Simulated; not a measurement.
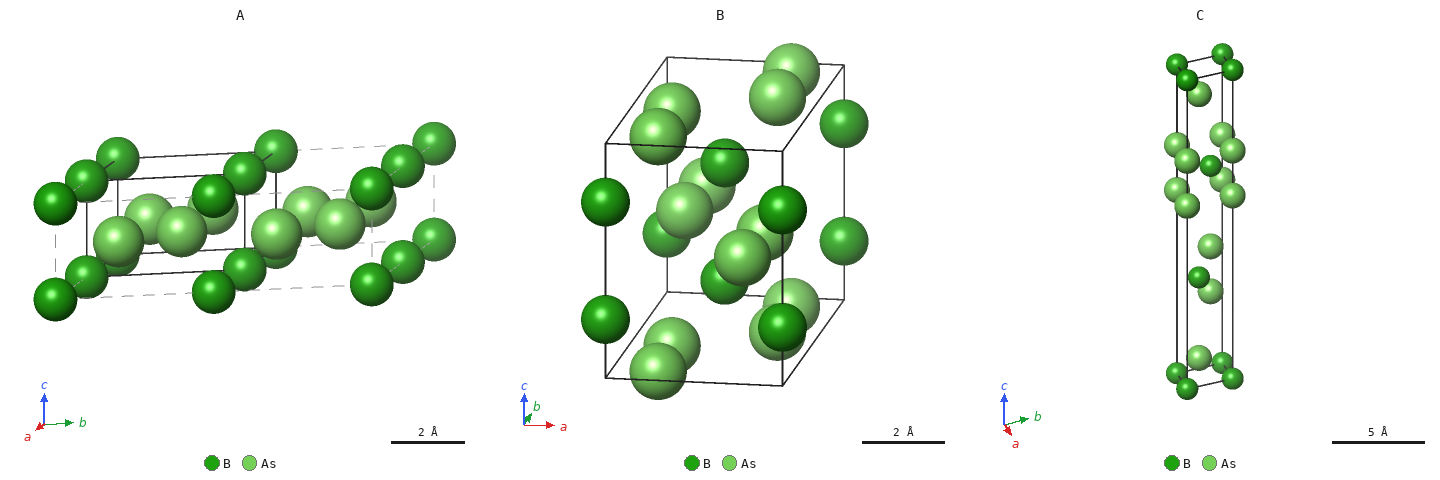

Three structures of BAs$_{2}$, each relaxed to rest (conventional cells in solid outline, small ones repeated, each panel with its own scale). Method: DFT PBE, scalar-relativistic, plane waves, PAW, without spin polarisation.

> Give the type and space group of each panel.

A: AlB₂ type, P6/mmm; B: 12 atoms a cell on a base-centred orthorhombic lattice, Cccm; C: 9 atoms a cell on a rhombohedral (trigonal R) lattice, R3m.

> Which of these is lowest in energy, and how far above it do the others lie?

B, then C (+272 meV/atom) and A (+1081 meV/atom), energies at zero smearing.

> Collect the results in a table.

| panel | structure | E − E(lowest) (meV/atom) | volume (Å³/atom) | gap (eV) |
| --- | --- | --- | --- | --- |
| B | Cccm | 0 | 19.1 | metal |
| C | R3m | 272 | 17.5 | metal |
| A | P6/mmm | 1081 | 16.3 | metal |

Some of these may be structure types tried for this composition rather than known phases, and the most stable form need not be among them. Gaps are taken on the k-mesh, the band path or extra points of each run.

Cost: 3 timed runs behind this (PBE cell relaxation; inputs of 3 to 6 atoms) took 16 s to 5.4 min of wall time each, on one thread of Intel Xeon Platinum 8259CL (Skylake/Cascade Lake), where recorded. Some hosts were shared, so the times are rough. The program was a development build.
